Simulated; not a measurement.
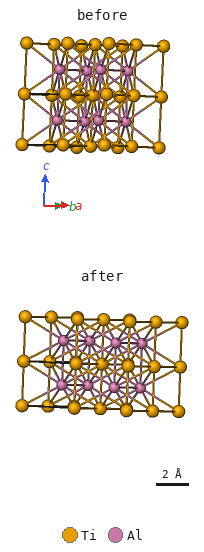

The structure of crystalline TiAl (set up in P1) before (top) and after (bottom) a relaxation, at one scale.

Style: ball-and-stick. Shown: the cell of the calculation, repeated 2 × 2 × 2 with one cell outlined, from a free direction.

Case: cell sheared at random, sigma 0.06, atoms nudged by 0.01 Å; relaxed back.

Method: DFT PBEsol, scalar-relativistic, plane waves, PAW. Settings: plane-wave cutoff 420 eV; k-point mesh 10 × 10 × 10; occupations gaussian; smearing width 0.15 eV; no spin polarisation; cell and atoms relaxed; force threshold 0.01 eV/Å; at most 80 steps.

> What changed between the two?

Over 9 accepted moves (11 points after the start) the energy falls by 159 meV per atom. The largest force component goes from 0.11 to 0.00012 eV/Å. Pressure: 1.21 GPa at the start and 0.00 GPa at the end. The SCF was repeated twice at an unchanged geometry on a basis and grid sized afresh for the cell, which shifted the energy by 13.0 meV per atom at most. The largest moves relative to the cell, 0.013 Å, are those of Ti and Al atoms. By element the largest moves are Ti 0.013 Å, Al 0.013 Å. The volume changes by +0.7 %, with a 3.252 → 4.049 Å (+24.5 %), b 3.031 → 2.792 Å (−7.9 %), c 3.192 → 2.792 Å (−12.5 %), α 92.1° → 90.0°, β 86.7° → 90.0°, γ 93.1° → 90.0°. Near-neighbour distances that change, for instance: Al–Al 3.192 → 2.792 Å, Ti–Ti 3.192 → 2.792 Å, Al–Al 3.031 → 2.792 Å, Ti–Ti 3.031 → 2.792 Å. The space group (tolerance 0.01 Å) goes from P1 (No. 1) to P4/mmm (No. 123).

Cost: the PBEsol cell relaxation behind this (2 atoms in its input) took 1.9 min on one thread of Intel Xeon 6975P-C (Granite Rapids), with a peak memory of 0.6 GiB. Command: `dft run input.yaml --threads 1 --pin off --max-ram 2560MiB --backend cpu --events-out ev --progress --plain --runs-dir out`. The host was shared, so the time is rough. The program was a development build.
